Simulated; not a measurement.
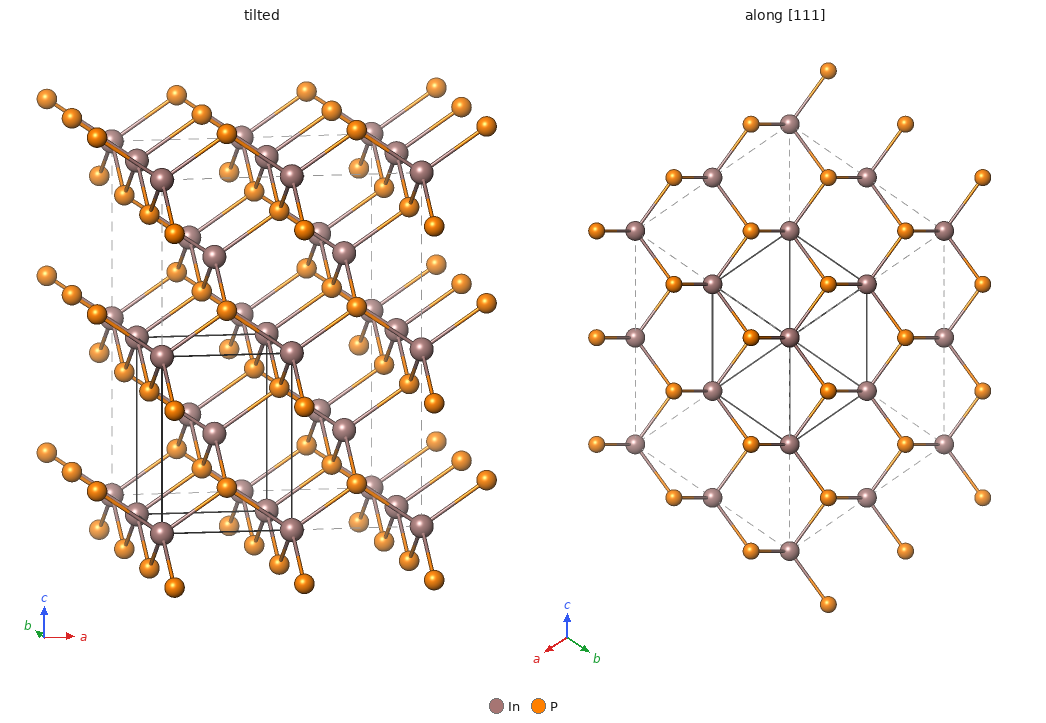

Structure drawing (ball-and-stick), viewed slightly off an axis and along [111]. The drawing covers 2×2×2 cells, and the solid lines enclose one conventional unit cell. Some atoms of the next cells are drawn as well.

Notes on the structure:

- The solid is InP.
- Space group I-4m2 (No. 119), lattice body-centred tetragonal.
- One cell contains 2 In, 2 P, 4 atoms in all.
- Each In atom has four P in a tetrahedral arrangement around it. Each P is bonded to four In in a tetrahedral arrangement.
- The bonds build a three-dimensional framework.

It goes back to a structure as deposited in the Crystallography Open Database. The cell was then strained or its atoms displaced on purpose. A calculation with the program used it as input.

Timing: the r2SCAN single point behind this (2 atoms in its input) took 13 s of wall time on one thread of AMD EPYC (Zen 3), with a peak memory of 0.52 GiB. The host was shared, and the program was a development build.
